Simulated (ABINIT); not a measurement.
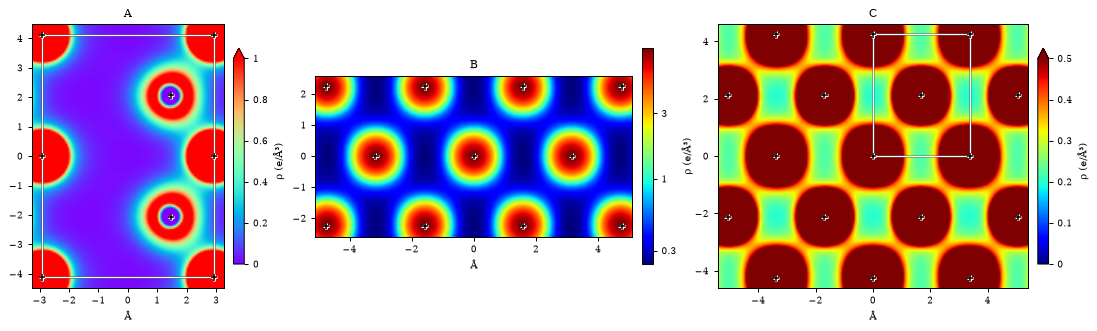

The valence charge density (pseudo) of 3 systems, each on a plane through atoms (crosses mark nuclei in the plane).

Level of theory: Kohn-Sham DFT of a periodic cell, PBE, JTH PAW PBE v2.0 (ABINIT).

System 1: CdS, the (011) plane of the conventional cell. Space group F-43m; computed pressure about 3 GPa in this cell.

```cif
data_structure
_symmetry_space_group_name_H-M 'P 1'
_symmetry_Int_Tables_number 1
_cell_length_a 5.8330
_cell_length_b 5.8330
_cell_length_c 5.8330
_cell_angle_alpha 90.000
_cell_angle_beta 90.000
_cell_angle_gamma 90.000
_cell_volume 198.46
loop_
_atom_site_label
_atom_site_type_symbol
_atom_site_fract_x
_atom_site_fract_y
_atom_site_fract_z
_atom_site_occupancy
Cd1 Cd 0.50000 0.50000 0.00000 1
Cd2 Cd 0.00000 0.50000 0.50000 1
Cd3 Cd 0.00000 0.00000 0.00000 1
Cd4 Cd 0.50000 0.00000 0.50000 1
S1 S 0.75000 0.75000 0.25000 1
S2 S 0.25000 0.75000 0.75000 1
S3 S 0.25000 0.25000 0.25000 1
S4 S 0.75000 0.25000 0.75000 1
```

System 2: NbRu, the (11̄0) plane of the conventional cell. Space group P4/mmm; computed pressure about 12 GPa in this cell.

```
Ru Nb
1.0
     3.00000    0.00000    0.00000
     0.00000    3.00000    0.00000
     0.00000    0.00000    3.38000
Ru Nb
1 1
Direct
  0.50000 0.50000 0.50000
  0.00000 0.00000 0.00000
```

System 3: Mo, the (110) plane of the conventional cell. Space group Im-3m; a structure from a database of computed crystals, not necessarily the ambient phase.

```
Mo
1.0
     3.16762    0.00000    0.00000
     0.00000    3.16762    0.00000
     0.00000    0.00000    3.16762
Mo
2
Direct
  0.00000 0.00000 0.00000
  0.50000 0.50000 0.50000
```

Question: Match each panel to its system.

Answer: Panel A is system 1, CdS: the plane holds Cd and S. Cd–S (2.53 Å): the density is about 0.41 e/Å³ at the midpoint. Panel B is system 3, Mo: the plane holds Mo. Mo–Mo (2.74 Å): ρ is about 0.36 e/Å³ halfway. Panel C is system 2, NbRu: the plane holds Ru and Nb. Nb–Ru (2.71 Å): ρ at the midpoint is about 0.37 e/Å³.

Timing: 3 timed runs behind this (PBE single point) took 7.3 to 50 s of wall time each, on one thread of Arm Neoverse N1 or Arm Neoverse V1. Launch command: `abinit run.abi > log 2>&1`. The hosts were shared with other jobs, which can slow a run.
